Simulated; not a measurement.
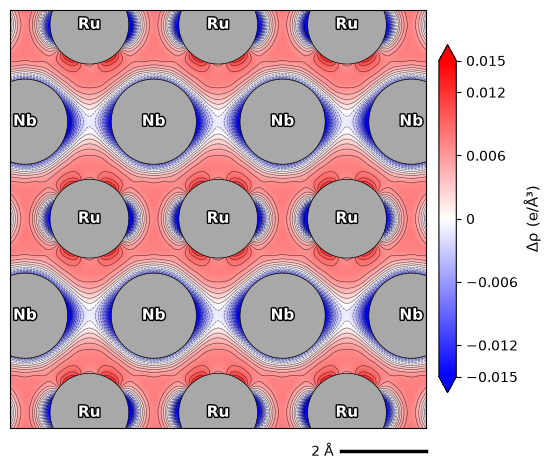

NbRu. Difference of the valence pseudo-densities of two functionals at the same geometry, on the (011) plane of the calculation cell: one of r2SCAN and r2SCAN0 less the other.

Space group P4/mmm.

Both computed with an electronic-structure code (plane waves, PAW), on the same k-point mesh. Grey discs cover the atomic cores.

Which was subtracted from which, and what does the map show?

It is r2SCAN0 less r2SCAN. Against r2SCAN, r2SCAN0 gives more density around Ru (+0.006 e/Å³ on average at 1.1 Å from the nucleus) and a change of +0.006 e/Å³ at the midpoint of Nb–Ru and +0.007 e/Å³ at the midpoint of Ru–Ru.

Run times: of two timed runs behind this (inputs of 2 atoms), the shorter took 1.1 s of wall time and the longer 12 s, on 2 threads of AMD EPYC 9R45 (Zen 5). The hosts were shared, so the times are rough. The program was a development build.
